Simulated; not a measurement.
## Nudged elastic band, with input and output: Mg8CuO8

- system: Mg8CuO8 (defect cell, 17 atoms in the cell)
- method: DFT PBE, scalar-relativistic, plane waves, PAW, PAW set soft_1

The structure derives from an entry of the Crystallography Open Database. One setting was made poor on purpose. It belongs to a series of runs on one base structure; here: an input spoilt on purpose.

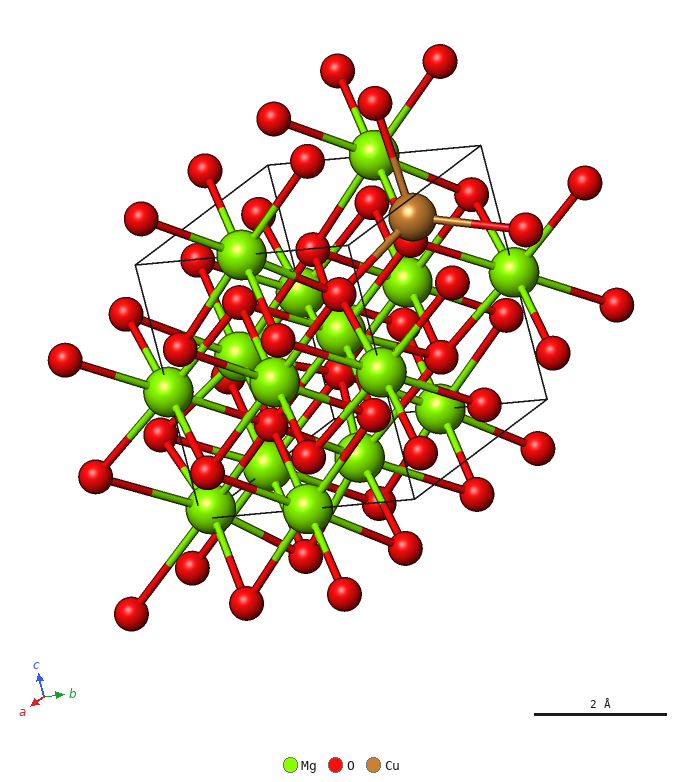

**Figure 1.** The starting structure (ball-and-stick view of the cell of the calculation, seen slightly off an axis; bonded neighbours outside the cell are drawn too). An atom can appear more than once, as a periodic image.

### Input file
```yaml
crystal:
  lattice:
    - [0.0, 3.952, 3.952]
    - [3.952, 0.0, 3.952]
    - [3.952, 3.952, 0.0]
  atoms:
    - { symbol: Mg, position: [-0.05208247, 0.01664723, 0.01757188] }
    - { symbol: O, position: [0.2357727, 0.2540419, 0.25495123] }
    - { symbol: Mg, position: [-0.00023447, 1.059e-05, 0.49996997] }
    - { symbol: O, position: [0.23989313, 0.27963152, 0.74009613] }
    - { symbol: Mg, position: [-0.00022309, 0.49907295, 0.00088851] }
    - { symbol: O, position: [0.23989298, 0.73920523, 0.2805288] }
    - { symbol: Mg, position: [-0.00022184, 0.4990757, 0.49998077] }
    - { symbol: O, position: [0.23989406, 0.73920947, 0.74009381] }
    - { symbol: Mg, position: [0.51737558, 0.01664773, 0.01758732] }
    - { symbol: O, position: [0.75474632, 0.254033, 0.25495199] }
    - { symbol: Mg, position: [0.51736672, 0.01664614, 0.44811725] }
    - { symbol: O, position: [0.75474658, 0.2540379, 0.73598031] }
    - { symbol: Mg, position: [0.51737078, 0.44719387, 0.01757523] }
    - { symbol: O, position: [0.75475542, 0.73505481, 0.25495589] }
    - { symbol: Mg, position: [0.50069011, 0.49907041, 0.49997867] }
    - { symbol: O, position: [0.78033065, 0.73920247, 0.74009333] }
    - { symbol: Cu, position: [0.37501544, 0.87429249, 0.87521239] }
magnetization:
  spin_polarized: true
basis:
  ecutwfc: 420.0
kpoints:
  mp_grid: { grid: [3, 3, 3] }
hamiltonian:
  xc: pbe
  pseudopotentials: { kind: paw, paw: { folder: soft_1 } }
scf:
  occupations: { method: gaussian, width: 0.05 }
  lower_state_search: "off"
  max_iter: 94
neb:
  images: 3
  f_tol: 0.03
  initial_path: idpp
  max_iterations: 8
  optimiser: lbfgs
  final_atoms:
    - { symbol: Mg, position: [0.00048821, -0.0014221, 0.00128092] }
    - { symbol: O, position: [0.24537828, 0.24369152, 0.24624746] }
    - { symbol: Mg, position: [0.00048433, -0.00132767, 0.50030507] }
    - { symbol: O, position: [0.24542074, 0.243691, 0.76540908] }
    - { symbol: Mg, position: [0.00032536, 0.49811275, 0.00117646] }
    - { symbol: O, position: [0.24549891, 0.76262536, 0.24632388] }
    - { symbol: Mg, position: [0.05228625, 0.480948, 0.4837851] }
    - { symbol: O, position: [0.2197784, 0.75877195, 0.76102566] }
    - { symbol: Mg, position: [0.49960583, -0.00143019, 0.00128142] }
    - { symbol: O, position: [0.764625, 0.24369514, 0.24624526] }
    - { symbol: Mg, position: [0.48291234, 0.05044068, 0.48368082] }
    - { symbol: O, position: [0.76042454, 0.21786373, 0.76123086] }
    - { symbol: Mg, position: [0.48284696, 0.4807534, 0.05348794] }
    - { symbol: O, position: [0.76016692, 0.75864355, 0.22097978] }
    - { symbol: Mg, position: [0.48291829, 0.48093743, 0.48378713] }
    - { symbol: O, position: [0.76036876, 0.75876821, 0.76101292] }
  order_check: true
```

Hardware: 4 threads of Arm Neoverse V2, 24 GiB of memory available, shared host.

Launched with:
```bash
dft run input.yaml --threads 4 --pin off --max-ram 10240MiB --backend cpu --events-out ev --progress --plain --runs-dir out
```

### Output
```
Error: invalid value for `neb.final_atoms`: lists 16 atoms but crystal.atoms has 17 — the final endpoint must contain the same atoms in the same order
```

### What the run reported

| quantity | value |
| --- | --- |
| outcome | refused by the program |

### Diagnosis

The program refused the input: “invalid value for `neb.final_atoms`: lists 16 atoms but crystal.atoms has 17 — the final endpoint must contain the same atoms in the same order” A deliberately poor setting: bad input.

Run time: the PBE path search behind this (17 atoms in its input) lasted 0.02 s of wall time on 4 threads of Arm Neoverse V2. The machine was shared, so the time is rough. The program was a development build.
